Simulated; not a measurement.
# Sr$_{2}$SnO$_{4}$: band-structure calculation (part 1 of 2)

The run: band-structure calculation of Sr$_{2}$SnO$_{4}$ (I4/mmm, 7 atoms in the cell). Method and program: DFT, r2SCAN, plane waves, PAW, no spin polarisation.

The structure derives from an entry of the Crystallography Open Database. The geometry comes from this level: r2SCAN. Figures and captions count atoms from 1; the log counts them from 0 in places.

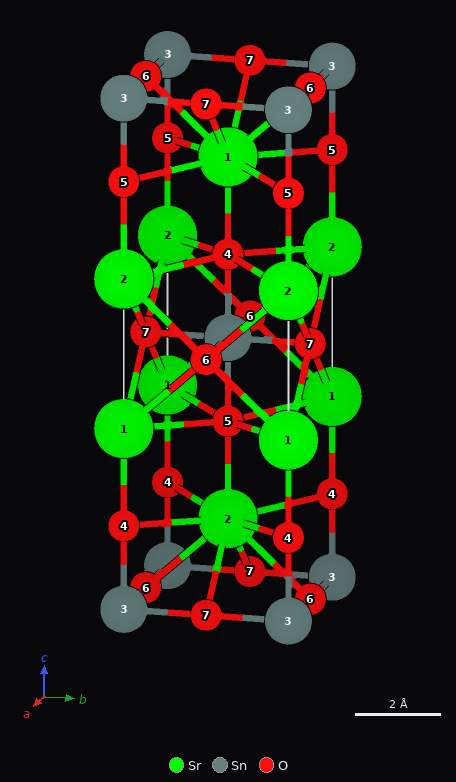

Figure 1. The structure as given in the input (ball-and-stick view of the cell 2 times as large as that of the calculation, set on its symmetry axes, seen slightly off an axis; atoms are numbered from 1 in the order of the input).

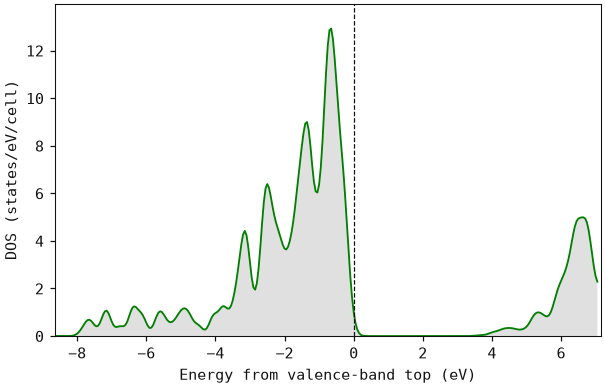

Figure 2. Density of states (the curve is built from the levels of the k mesh with Gaussians 0.3 eV wide, which also blur the band edges), with energies from the valence-band top. There is a gap of 3.58 eV on the k-point mesh. Small ripples come from the finite k-point mesh.

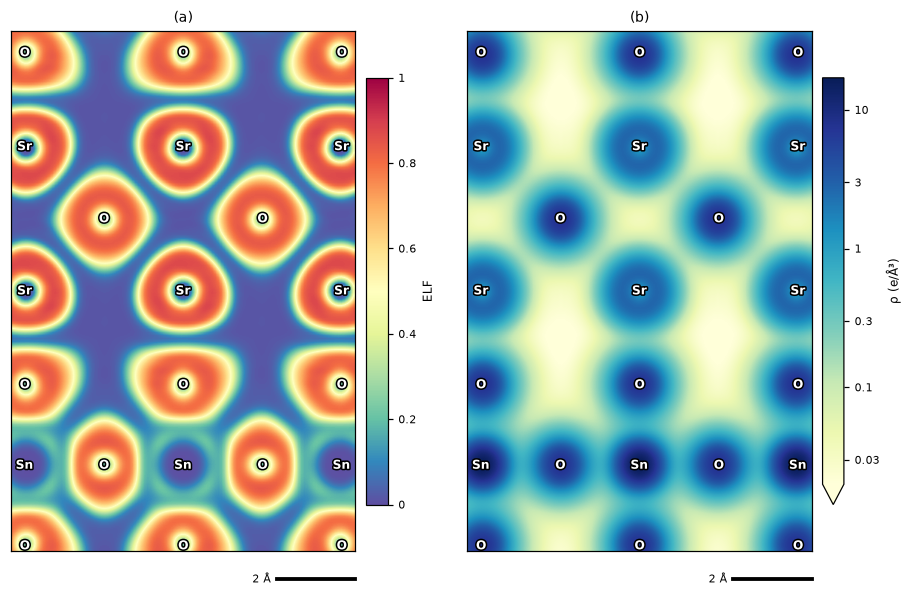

Figure 3. (a) electron localisation function; (b) valence charge density (pseudo) on the (010) plane of the conventional cell. Sn–O (2.03 Å): ρ at the midpoint is about 0.68 e/Å³; the ELF is about 0.20 at the midpoint. Away from the nuclei the density in this plane falls to 0.02 e/Å³ at its lowest. The strong features right at Sr lie inside the PAW spheres (semicore, d or f shells) and say nothing about bonding. The fields are those of the smooth PAW valence density.

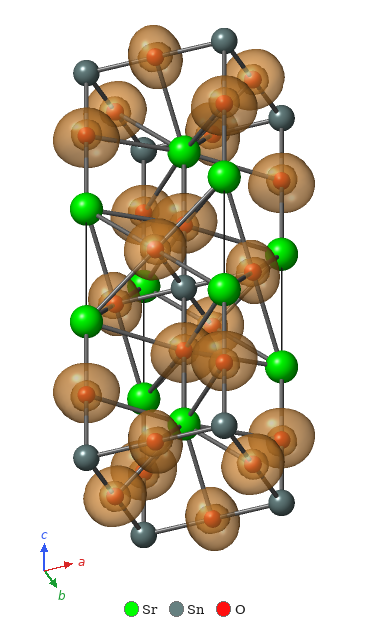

Figure 4. Isosurface of the ELF at 0.75 (orange), seen at an oblique angle. Core shells and regions of very low density are left out. Sticks mark near contacts. The outline is the cell set on symmetry axes. Along the contacts the grid gives the following. Sn–O (2.03 Å): the ELF is about 0.20 at the midpoint. Sr–O (2.40 Å): the ELF peaks at about 0.80 in the valence shell of O, 0.6 Å from its nucleus, and drops to about 0.10 between the two atoms, as expected for two separate closed shells.

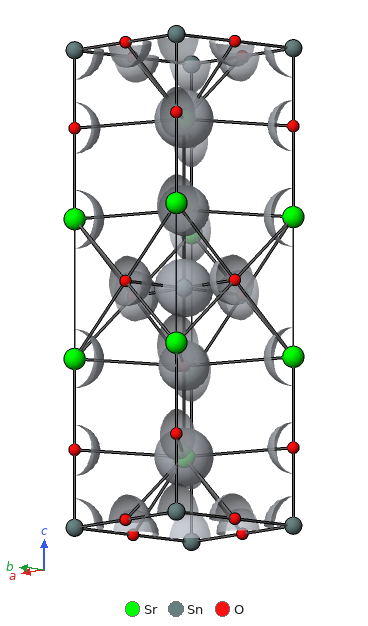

Figure 5. Isosurface of the valence pseudo-density at 1.5 e/Å³ (grey), seen at an oblique angle. Sticks mark near contacts. The outline is the cell set on symmetry axes. At this value the density breaks into separate islands; it holds about 55 % of the electrons treated as valence (semicore included). It is pinched off along the Sn–O (2.03 Å), Sr–O (2.40 Å) and Sr–O (2.74 Å) contacts. On the grid the lowest density along these lines, outside the cores, is 0.68 e/Å³ (Sn–O, 2.03 Å), 0.3 e/Å³ (Sr–O, 2.40 Å) and 0.15 e/Å³ (Sr–O, 2.74 Å).

The input and output of the run follow.

### Input
```yaml
crystal:
  lattice:
    - [-2.0284084864, 2.0284084864, 6.3112559157]
    - [2.0284084864, -2.0284084864, 6.3112559157]
    - [2.0284084864, 2.0284084864, -6.3112559157]
  atoms:
    - { symbol: Sr, position: [0.3536834286, 0.3536834286, 0.0] }
    - { symbol: Sr, position: [0.6463165714, 0.6463165714, 0.0] }
    - { symbol: Sn, position: [0.0, 0.0, 0.0] }
    - { symbol: O, position: [0.1633164825, 0.1633164825, 0.0] }
    - { symbol: O, position: [0.8366835175, 0.8366835175, 0.0] }
    - { symbol: O, position: [0.0, 0.5, 0.5] }
    - { symbol: O, position: [0.5, 0.0, 0.5] }
kpoints:
  mp_grid: { grid: [8, 8, 8] }
  band_path:
    path:
      - [0.0, 0.0, 0.0]
      - [0.0, 0.0, 0.5]
      - [0.25, 0.25, 0.25]
      - [0.0, 0.5, 0.0]
      - [0.5, 0.5, -0.5]
      - [0.2758237474, 0.7241762526, -0.2758237474]
      - [-0.2758237474, 0.2758237474, 0.2758237474]
      - [-0.0516474948, 0.0516474948, 0.5]
      - [0.5, 0.5, -0.0516474948]
    npoints: 1
hamiltonian:
  xc: r2scan
scf:
  occupations: { method: fixed }
  n_extra_bands: 5
output:
  forces: true
  stress: true
  eigenvalues: true
  write_density: true
  write_potential: true
  elf: true
  volumetric_format: npy
```

Launched with:
```bash
dft run input.yaml --threads 4 --pin off --max-ram 7372MiB --backend cpu --events-out ev --progress --plain --runs-dir out
```

### What the program printed
```
basis.fft_grid_basis auto: the FFT boxes are laid along the combinations [[1, -1, 0], [0, 1, 0], [1, 0, 1]] of the cell's own vectors, 5.737, 6.933 and 4.057 Å long. The dense box has 45×54×30 points. Along the cell's own vectors, as sized, it would have 54×54×54, 2.16 times as many. Of the 16 symmetry operations that the crystal satisfies within crystal.symmetry.tolerance (time reversal apart; of a slab, those that keep its plane) the dense box along the cell's own vectors carries 16, and the one as laid loses 14 of those. basis.fft_grid_basis: typed keeps the cell's own vectors: state it where this run's energies or levels are differenced outside the engine with another run's, or held beside a run that keeps those vectors. Those combinations have planes normal to reciprocal vector 3, as the cell's own vectors have. Each planar average written beside output.write_density, output.write_potential has a row for each plane of the box: 30. The volumetric files lie along those combinations, not along the cell's own vectors: a cube or XSF file states them, and fields.json those of NumPy files.
scf.n_extra_bands = 5 over 29 filled bands (N_el = 58.0): the run solves 34 bands
Engine: dft, x86_64-unknown-linux-gnu
Pseudopotentials: kind: paw
Pseudopotential: Sr, paw, valence charge 10, recommended cutoff 500 eV (meta_gga), Sr.paw
Pseudopotential: Sn, paw, valence charge 14, recommended cutoff 500 eV (meta_gga), Sn.paw
Pseudopotential: O, paw, valence charge 6, recommended cutoff 500 eV (meta_gga), O.paw
Functional definition: r2SCAN
  parameter k0 = 0.174
  parameter k1 = 0.065
  parameter a1 = 4.9479
  exchange = r2scan_x(k0 = k0, k1 = k1, a1 = a1)
  correlation = r2scan_c
Crystal: 7 atoms, lattice volume = 103.869 Å³
Basis set: ecut = 500 eV, 2687 PW (Γ), FFT grids on a1−a2, a2, a1+a3, exchange–correlation on 180×216×120 points (64 copies of the dense FFT grid, shifted against one another)
Bands: 34, of which v1, the nominal top of the filled ones, is band 29 counted from 1 (28 counted from 0)
Symmetry: 16 space group operations
Space group: I4/mmm (ITA 139), of the structure as read, at distance tolerance 4.7e-5 Å
k-points: 59 of 512
Non-local potential: Sr, projectors of the file, l = 0: 3, l = 1: 2, l = 2: 2
Non-local potential: Sn, projectors of the file, l = 0: 2, l = 1: 2, l = 2: 2, l = 3: 2
Non-local potential: O, projectors of the file, l = 0: 2, l = 1: 2, l = 2: 1
PAW form: soft (Blöchl's): semilocal exchange-correlation on the pseudo side does not see the compensation charge
PAW frozen core: Sr, regenerated for the run's functional (the file was generated under x = pbe(κ = 0.804, μ = 0.2195149727645171), c = pbe(β = 0.06672455060314922))
PAW frozen core: Sn, regenerated for the run's functional (the file was generated under x = pbe(κ = 0.804, μ = 0.2195149727645171), c = pbe(β = 0.06672455060314922))
PAW frozen core: O, regenerated for the run's functional (the file was generated under x = pbe(κ = 0.804, μ = 0.2195149727645171), c = pbe(β = 0.06672455060314922))
PAW one-centre angular grid: Sr, 302 points (default); XC on 160 Gauss nodes
PAW one-centre angular grid: Sn, 590 points (default); XC on 249 of its mesh's 2787 points in the sphere
PAW one-centre angular grid: O, 302 points (default); XC on 160 Gauss nodes
Initial density: superposition of atomic densities (neutral atoms: chi_scale 0, normalization atom), corrected by the library's trained network
Initial wavefunctions: pseudopotential atomic-orbital guess
Functional: x = r2scan, c = r2scan; τ floored in thin density (d = 2e-4 eV/Å³)
SCF iter   1: F=—  HF=-15431.062065 eV  |F-HF|=—  |Δ(HF+E_count)|=         —  Δρ=8.91e-3  dr2=8.77e-2  dr2_τ=2.53e-1  ethr=1.77e-3  ⟨swp⟩=5.9  Hψ=9033  notcnv=0  defer=148
preconditioner: auto → Resta (q_TF=auto, 2.476 Å⁻¹)  ε∞=3.3  [insulator: Δε(μ)=3.655 eV  Ē_g=17.613 eV  n_scr=32 (ndim 8)  ℏωp=26.8 eV  f_vac=0.025  ε∞_Penn≈3.3]
SCF iter   2: F=—  HF=-15431.267363 eV  |F-HF|=—  |Δ(HF+E_count)|=   2.05e-1  Δρ=5.20e-3  dr2=1.49e-2  dr2_τ=2.69e-3  ethr=1.51e-4  ⟨swp⟩=3.1  Hψ=4060  notcnv=0  defer=177
SCF iter   3: F=—  HF=-15431.266416 eV  |F-HF|=—  |Δ(HF+E_count)|=   9.47e-4  Δρ=2.12e-3  dr2=3.48e-3  dr2_τ=4.85e-4  ethr=2.56e-5  ⟨swp⟩=2.5  Hψ=2809  notcnv=0  defer=177
SCF iter   4: F=—  HF=-15431.266026 eV  |F-HF|=—  |Δ(HF+E_count)|=   3.90e-4  Δρ=6.71e-4  dr2=3.21e-4  dr2_τ=8.28e-5  ethr=6.00e-6  ⟨swp⟩=3.0  Hψ=2827  notcnv=0  defer=177
SCF iter   5: F=—  HF=-15431.266007 eV  |F-HF|=—  |Δ(HF+E_count)|=   1.96e-5  Δρ=1.66e-4  dr2=1.49e-5  dr2_τ=2.30e-6  ethr=5.54e-7  ⟨swp⟩=2.0  Hψ=3074  notcnv=0  defer=177
SCF iter   6: F=—  HF=-15431.266031 eV  |F-HF|=—  |Δ(HF+E_count)|=   2.45e-5  Δρ=3.51e-5  dr2=1.11e-6  dr2_τ=1.54e-7  ethr=2.56e-8  ⟨swp⟩=2.0  Hψ=3698  notcnv=0  defer=154
SCF iter   7: F=-15431.266031 eV  HF=-15431.266031 eV  |F-HF|=2.02e-8  |Δ(HF+E_count)|=   1.02e-7  Δρ=7.24e-6  dr2=5.35e-8  dr2_τ=3.98e-9  ethr=1.72e-10  ⟨swp⟩=20.8  Hψ=21382  notcnv=0
SCF 1 converged in 7 iterations: F = -15431.266031 eV  dr2 = 5.35e-8
  greatest PAW one-centre occupation: 0.996 electrons in one spin orbital (limit 2), on the Sn atom at site 2 (counted from 0), in its partial waves of l = 2
NSCF: frozen V_eff on 9 k-points
SCF converged after 7 iterations
Free energy (F): -15431.266031 eV
Harris-Foulkes:  -15431.266031 eV  (|F-HF|=2.02e-8)
Internal energy: -15431.266031 eV  (E = F + TS)
E sigma→0 (E₀):  -15431.266031 eV
Fermi energy:    8.248607 eV
--- Per-component energies (eV) ---
  E_band       = -224.551749
  E_kinetic    = 1391.112132
  E_local      = -3745.835826  (includes V_loc(G=0)·N_el)
  E_nonlocal   = 562.840823
  E_hartree    = 1507.389560
  E_xc         = -996.832066
  E_vxc        = -885.351231  (∫ρ·V_xc dr)
  E_paw        = -10243.661278  (= ΣΔE_a)
  E_vpaw       = -614.824572  (= ΣTr[D̂ρ^β])
  E_aug_tail   = 0.004097  (compensation charges beyond the density's cutoff)
  E_vtau       = 52.717575  (kinetic-family band-sum trace: ∫τ·v_τ [+ j·A + Jᵃ·Aᵃ] dr)
  E_ewald      = -3906.598956
  E_core_change = 0.315483  (= ΣΔE_core)
  E_smearing   = -0.000000  (= −TS)
  E_closure    = 0.000000  (closes the sum)
  Σ components = -15431.266031   (vs F -15431.266031, Δ=0.00e0)
```

Timing: the r2SCAN single point behind this (7 atoms in its input) took 16 s (wall time) on 4 threads of Intel Xeon Platinum 8259CL (Skylake/Cascade Lake), with a peak memory of 0.93 GiB. The host was shared with other jobs. The program was a development build.
